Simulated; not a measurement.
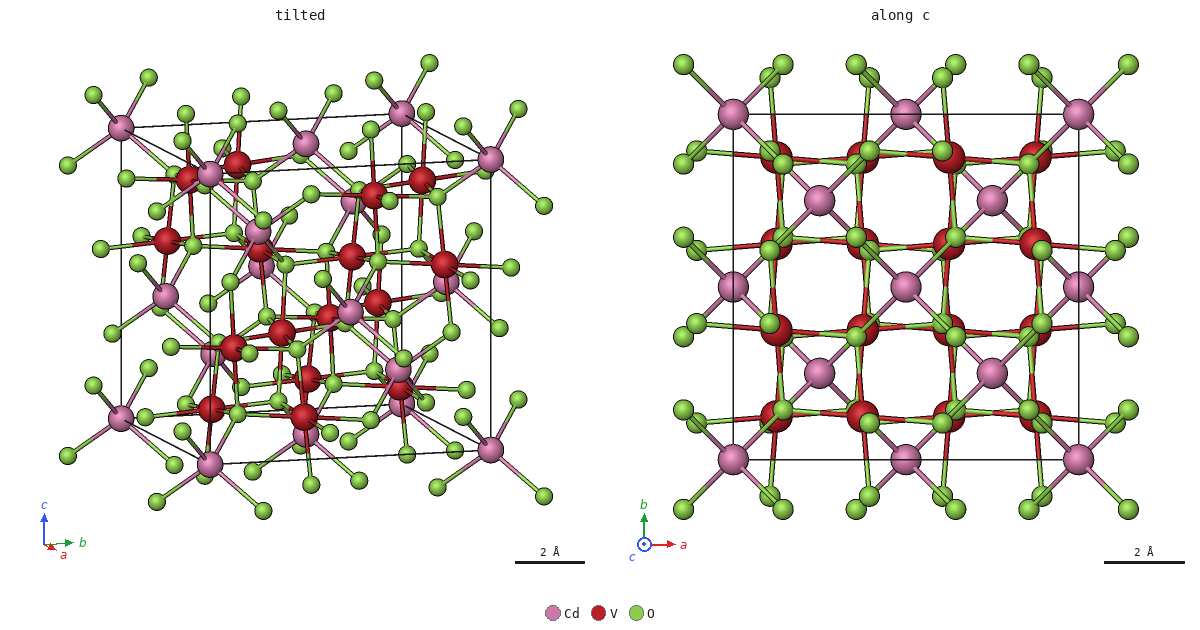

We look at a ball-and-stick model of the crystal slightly off an axis and along the c axis. The outline marks the conventional unit cell. Some neighbours outside the box are added.

Cell: a = 8.633 Å, b = 8.633 Å, c = 8.633 Å, α = 90.00°, β = 90.00°, γ = 90.00°.

The composition is V$_{2}$CdO$_{4}$.

### Give the crystal system and centring.

Face-centred cubic.

### State the space group and its number.

Fd-3m (No. 227), with Cd on 8a, V on 16d and O on 32e.

### To which structure type does it belong?

Spinel.

### What does the coordination shell of O look like?

Each O has three V and one Cd in a distorted tetrahedral arrangement (about 2.0 Å to V, 2.2 Å to Cd).

### What surrounds each Cd atom?

Four O in a tetrahedral arrangement at about 2.2 Å. Some metal-metal contacts may not be counted.

### What extended units do the bonds make?

The bonds build a three-dimensional framework.

The picture shows a structure as deposited in the Crystallography Open Database, scaled to 97.9 % of the listed volume; the geometry isn't optimised. A calculation with the program used it as input.

At this level of theory the cell isn't at rest (compressed, at 15 GPa and force components up to 0.7 eV/Å), so its distances can differ from those at equilibrium, the more so the softer the solid.

Cost: the run behind this (14 atoms in its input) took 5.2 min (wall time) on 2 threads (processor not recorded). The program was a development build.
